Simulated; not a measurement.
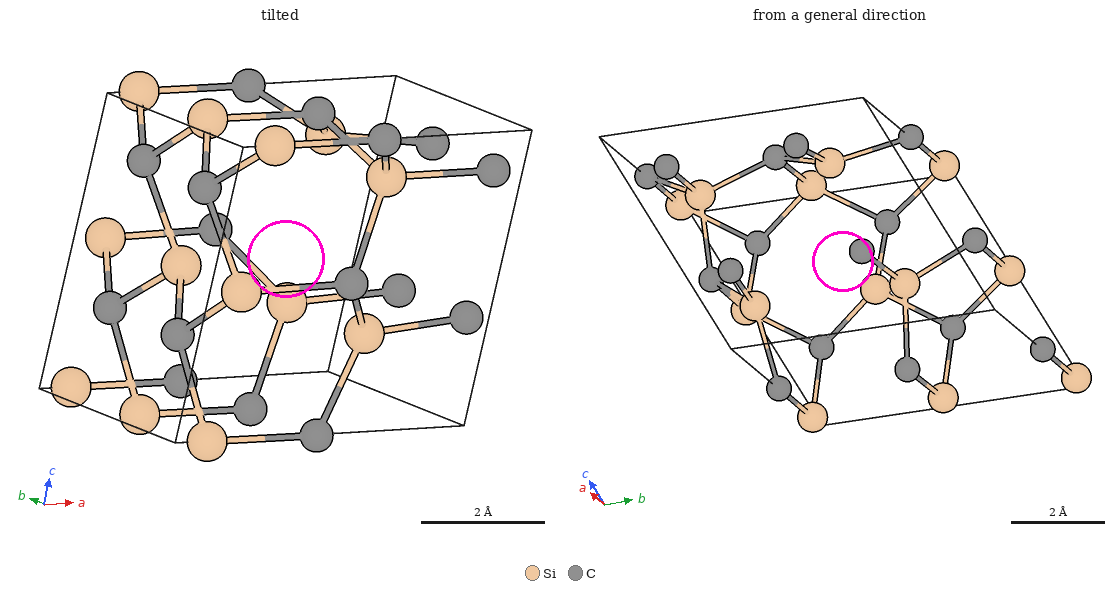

This ball-and-stick model is shown slightly off an axis and from a general direction. One supercell is outlined, and atoms on its boundary appear in each equivalent place. The host is SiC, in a cell of 16 sites, and the cell is neutral. A ring marks the defect's site.

How does this supercell depart from the perfect host?

A carbon vacancy. Around the empty site lie four Si at about 1.8 to 2.1 Å.

The atoms were relaxed in the host's cell with DFT PBE, scalar-relativistic, plane waves, PAW.

Time and hardware: the PBE relaxation behind this (15 atoms in its input) took 2.7 s on 4 threads of Arm Neoverse V1, with a peak memory of 0.32 GiB. The machine was shared with other jobs. The program was a development build.
